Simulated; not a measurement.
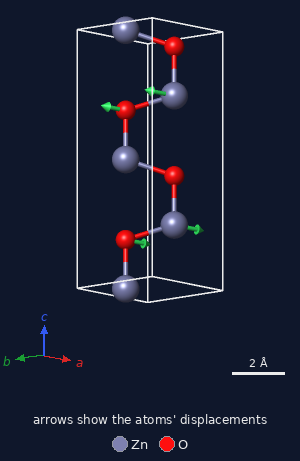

The lowest mode of crystalline ZnO, space group P6₃mc (No. 186), at the zone centre of a doubled cell. The green arrows are the displacements of the atoms (eigenvector over the root of the mass), of arbitrary overall length and sign. The picture is a ball-and-stick view of the cell of the calculation, seen from a free direction.

Level of theory: DFT PBE, scalar-relativistic, plane waves, PAW. Set-up: plane-wave cutoff 420 eV; k-point mesh 12 × 12 × 4; occupations gaussian; smearing width 0.05 eV; no spin polarisation.

Frequencies are those without the non-analytic (LO–TO) term.

**Is the structure stable against all modes at this point?**

Yes: this softest mode has a real frequency, and so have all others here. That speaks for this wave vector alone: the rest of the zone isn't judged here. This is a 4-fold mode (one member of the set is drawn) at 2.06 THz, the lowest level (the three translations aside). All motion is along a of the drawn cell; atoms of one kind move against one another, with no net shift of any sublattice; it mainly bends the O–Zn bonds; the kinetic energy is shared as Zn 84 %, O 16 %. It changes sign from one half of the doubled cell to the other: it belongs to the zone boundary, q = (0, 0, 1/2) in the reciprocal vectors of the undoubled cell.

The PBE phonon run behind this took 4.1 min of wall time on 2 threads of Arm Neoverse N1, with a peak memory of 0.79 GiB. Launch command: `dft run input.yaml --threads 2 --pin off --max-ram 5120MiB --backend cpu --events-out ev --progress --plain --runs-dir out`. The host was shared, and the program was a development build.
